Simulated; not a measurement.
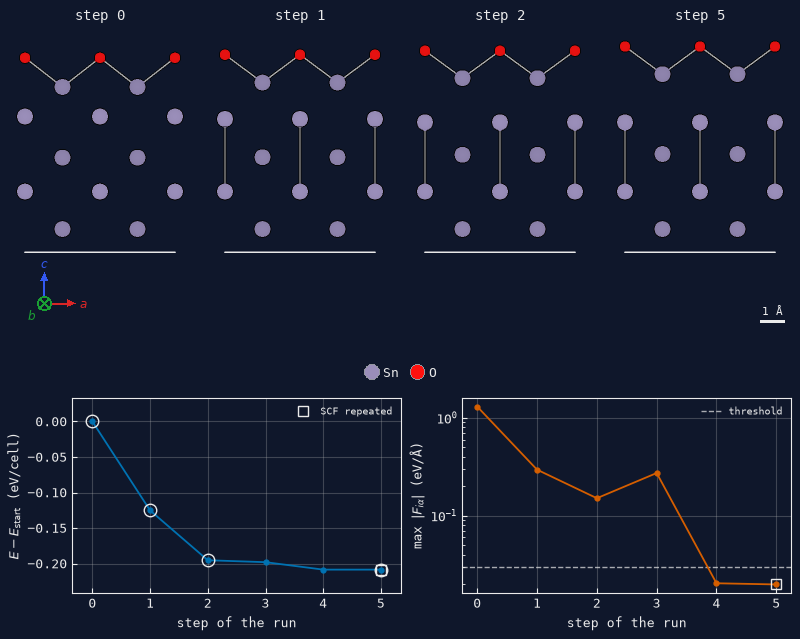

Frames of a constrained relaxation of a slab of composition Sn5O (cut from the I4/mmm phase), marked on the history of the run. A ball-and-stick model of the 2 × 1 repeat of the cell, outlined in the plane, without the vacuum, seen along the b axis.

Case: O put at a bridge Sn-Sn site. The slab is the (1 0 0) face of Sn with O on it. 2 atoms are held fixed.

The calculation used DFT PBEsol, scalar-relativistic, plane waves, PAW.

The input:
```yaml
crystal:
  lattice:
    - [3.234653267, 0.0, 0.0]
    - [0.0, 5.0677589036, 0.0]
    - [0.0, 0.0, 25.469306534]
  atoms:
    - { symbol: Sn, position: [0.5, 0.5, 0.3337350386] }
    - { symbol: Sn, position: [0.0, 0.0, 0.3972360464] }
    - { symbol: Sn, position: [0.5, 0.5, 0.454673128] }
    - { symbol: Sn, position: [0.0, 0.0, 0.524304631] }
    - { symbol: Sn, position: [0.5, 0.5, 0.5742920132] }
    - { symbol: O, position: [0.0, 0.5, 0.6237633248] }
basis:
  ecutwfc: 420
kpoints:
  mp_grid: { grid: [9, 6, 1] }
hamiltonian:
  xc: pbesol
scf:
  occupations: { method: gaussian, width: 0.1 }
output:
  forces: true
  eigenvalues: true
relax:
  adjacent_minimum: "off"
  f_tol: 0.03
  max_steps: 70
  constraints: [{ sites: [0, 1] }]
efield:
  axis: 3
  dipole_correction: true
  ramp_width: 0.04
```

Run as
```bash
dft run input.yaml --threads 2 --pin off --max-ram 5120MiB --backend cpu --events-out ev --progress --plain --runs-dir out
```

**Describe the path.**

The atom that moves furthest is Sn5 (0.56 Å along the normal (+c)). Largest moves by element: Sn 0.56 Å, O 0.49 Å. The cell stays as it was. Some distances before and after: Sn2–Sn4 3.236 → 2.985 Å, Sn5–O6 2.050 → 2.008 Å. Bond angles that change, for instance: Sn5–O6–Sn5 104.2° → 107.3°, O6–Sn5–O6 104.2° → 107.3°. Over 4 accepted moves (5 points after the start) the energy falls by 0.209 eV per cell of the calculation. The largest force component left free by the constraints goes from 1.3 to 0.02 eV/Å. 1 step only repeated the SCF at the same geometry. From step 0 to 1: Sn5 moves most (0.19 Å), energy −0.125 eV per cell of the calculation. From step 1 to 2: Sn5 moves most (0.19 Å), energy −70.1 meV per cell of the calculation. From step 2 to 5: O6 moves most (0.18 Å), energy −13.2 meV per cell of the calculation.

| step | E − E(0), meV/atom | largest force component, eV/Å | note |
| --- | --- | --- | --- |
| 0 | 0.00 | 1.3011 |  |
| 1 | -20.87 | 0.2950 |  |
| 2 | -32.56 | 0.1507 |  |
| 3 | -33.01 | 0.2727 |  |
| 4 | -34.76 | 0.0204 |  |
| 5 | -34.76 | 0.0198 | same geometry, SCF repeated |

Limits of the set-up: the periodic images lie only 3.2 Å apart, so the values are limited by the cell's size.

The PBEsol relaxation behind this (6 atoms in its input) took 2.2 min of wall time on 2 threads of Arm Neoverse V2, with a peak memory of 0.73 GiB. The host was shared with other jobs. The program was a development build.
